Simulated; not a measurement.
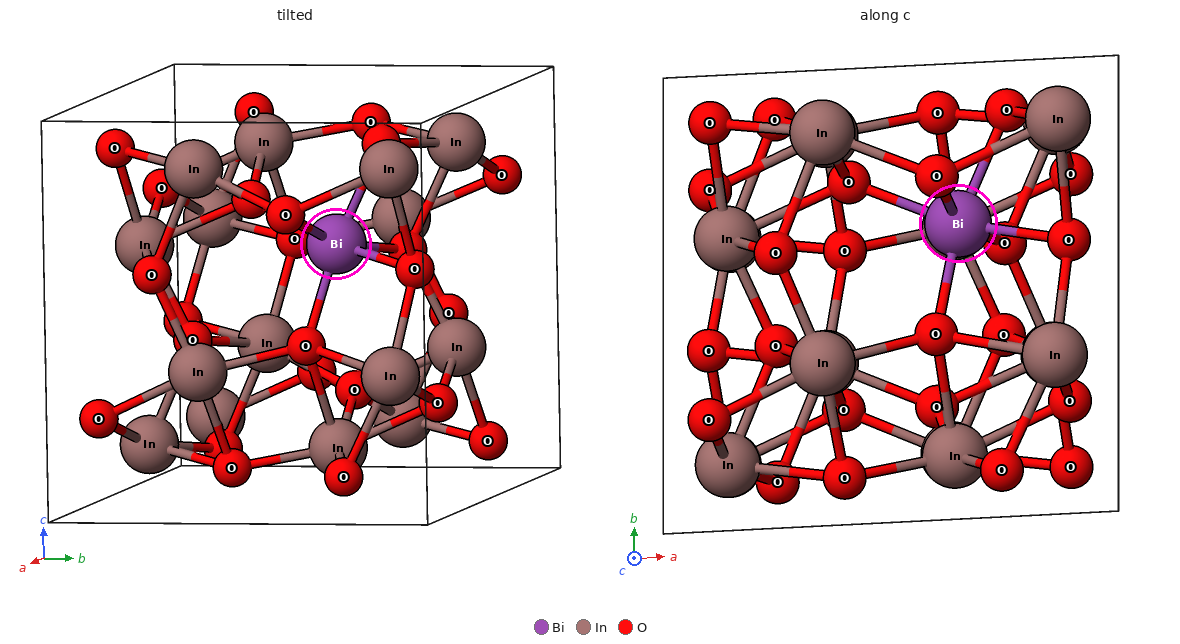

This ball-and-stick model is shown slightly off an axis and along the c axis. The frame is the simulation cell; atoms at its boundary are shown with their periodic copies.

The composition is In15BiO24.

> What lies around In?

Six O.

> Describe the circled atom and its bonds.

It is the only bismuth atom in the cell, bonded to six O in a distorted octahedral arrangement.

> Does the bonding give isolated units, chains, sheets or a framework?

The bonds build a three-dimensional framework.

Its origin is a structure listed in the Materials Project, repeated into a supercell with a point defect put in. The atoms were relaxed in a fixed cell with DFT PBE, scalar-relativistic, plane waves, PAW.

Run time: the PBE relaxation behind this (40 atoms in its input) took 69 s on 4 threads of Intel Xeon Platinum 8488C (Sapphire Rapids), with a peak memory of 2.4 GiB. The host was shared, so the time is rough. The program was a development build.
